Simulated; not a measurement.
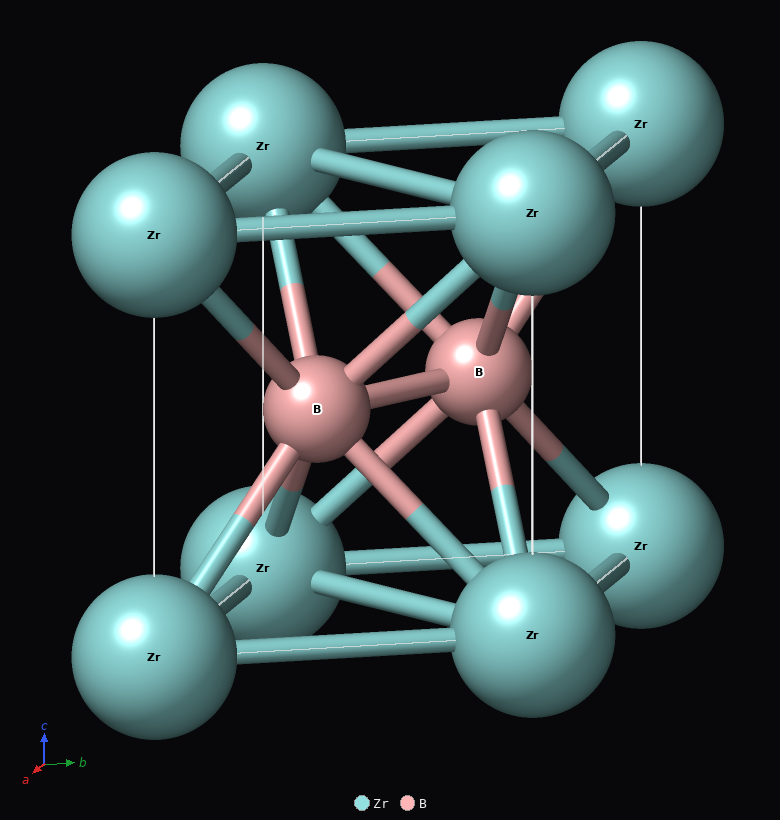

Ball-and-stick representation of a periodic structure, projected slightly off an axis. The box is the conventional unit cell; atoms on or close to its faces, edges and corners are drawn wherever they repeat. Cell: a = 3.17 Å, b = 3.17 Å, c = 3.54 Å, α = 90.00°, β = 90.00°, γ = 120.00°.

It goes back to a structure as deposited in the Crystallography Open Database. Earlier steps of the study may have refined or changed the cell and positions. A calculation with the program used it as input.

> What is this?

The stoichiometry is ZrB2. The symmetry is that of P6/mmm (No. 191), on a primitive hexagonal lattice. Among the common structure types it is AlB₂ type. Atoms per cell: 3 (1 Zr, 2 B). The coordination, counted out to bonding distance, is Zr 18 and B 9. Some metal-metal contacts may not be counted.

Setup: DFT LDA, scalar-relativistic, plane waves, PAW; wavefunction cutoff 420 eV, k-point mesh 18×18×14, Gaussian smearing of 0.1 eV, no spin polarisation.

> How large a gap does the method give, if there is one?

No gap: in this calculation bands cross the Fermi level.

> What does a Bader analysis give?

Zr +1.48 e; B -0.74 e.

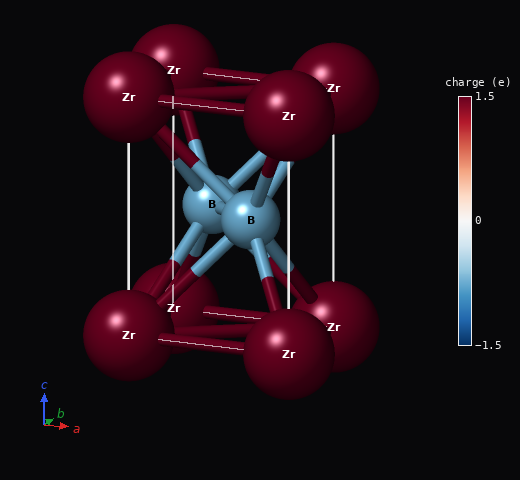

The atoms coloured by those charges. The run's cell of 3 atoms is drawn.

> Is this an equilibrium geometry for the method given?

No. All forces vanish to within 0.01 eV/Å. The pressure is -9.5 GPa, so the cell would contract.

The LDA single point behind this (3 atoms in its input) took 14 s (wall time) on one thread of AMD EPYC 9R45 (Zen 5), with a peak memory of 0.47 GiB. Command: `dft run input.yaml --threads 1 --pin off --max-ram 2560MiB --backend cpu --events-out ev --progress --plain --runs-dir out`. The host was shared, so the time is rough. The program was a development build.
